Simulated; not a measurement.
K2PtBr4

```yaml
crystal:
  lattice:
    - [7.31169, 0.00000, 0.00000]
    - [0.00000, 7.31169, 0.00000]
    - [0.00000, 0.00000, 4.33536]
  atoms:
    - { symbol: K, position: [0.00000, 0.50000, 0.50000] }
    - { symbol: K, position: [0.50000, 0.00000, 0.50000] }
    - { symbol: Pt, position: [0.00000, 0.00000, 0.00000] }
    - { symbol: Br, position: [0.76477, 0.76477, 0.00000] }
    - { symbol: Br, position: [0.23523, 0.23523, 0.00000] }
    - { symbol: Br, position: [0.76477, 0.23523, 0.00000] }
    - { symbol: Br, position: [0.23523, 0.76477, 0.00000] }
```

Space group P4/mmm; a structure from a database of computed crystals, not necessarily the ambient phase.

Computed with DFT PBEsol, scalar-relativistic, plane waves, PAW.

The density is the valence pseudo-density of a PAW calculation; it isn't the true density close to the nuclei.

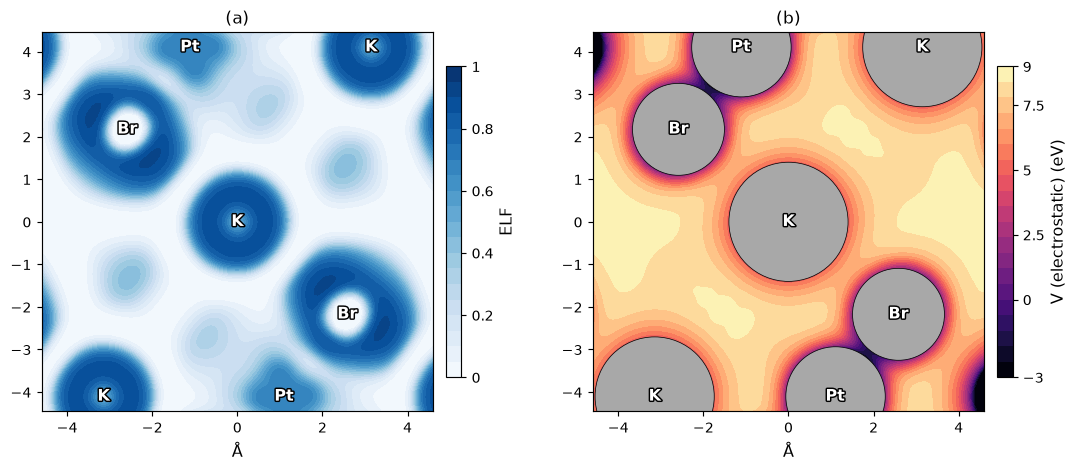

Figure 1. (a) ELF; (b) electrostatic potential (local pseudopotential plus Hartree) felt by an electron on the (111) plane of the conventional cell. Grey discs cover the atomic cores in the potential map.

Read the bonding off the picture.

Answer.
- The section cuts through K, Pt and Br sites.
- Pt–Br (2.43 Å): the ELF is about 0.40 at the midpoint.
- K–Br (3.38 Å): the ELF is about 0.10 at the midpoint; an ionic contact with no shared pair.
- The features right at K and Pt lie inside the PAW spheres, where the map follows smoothed inner orbitals and isn't to be read closely.
- Outside the cores the potential energy rises away from the atoms and is highest about 1.8 Å from the nearest atoms; its zero is arbitrary.

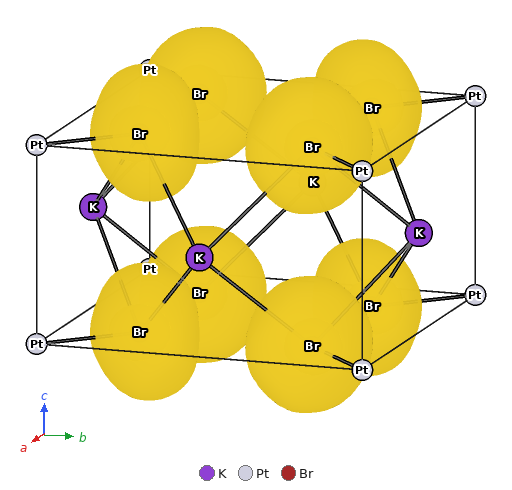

Figure 2. Isosurface of the ELF at 0.7 (yellow), seen slightly off an axis. Only the valence region is drawn (cores and ρ < 0.01 e/Å³ removed). Sticks mark near contacts.

Identify the bonds, lone pairs and shells in this picture.

Answer. The surface consists of four regions wrapped around Br (the valence shell of each), counted in one cell of 7 atoms. Any copies at cell faces, edges or corners count once.

Does the calculation give a band gap?

Answer. It is gapped, with a Kohn–Sham gap of 1.4 eV on the k-point mesh, an upper bound to the gap of this method.

The PBEsol cell relaxation behind this (7 atoms in its input) needed 22 s (wall time) on 4 threads of Arm Neoverse V1, with a peak memory of 0.68 GiB. The command was `dft run input.yaml --threads 4 --pin off --max-ram 9216MiB --backend cpu --events-out ev --progress --plain --runs-dir out`. The host was shared with other jobs. The program was a development build.
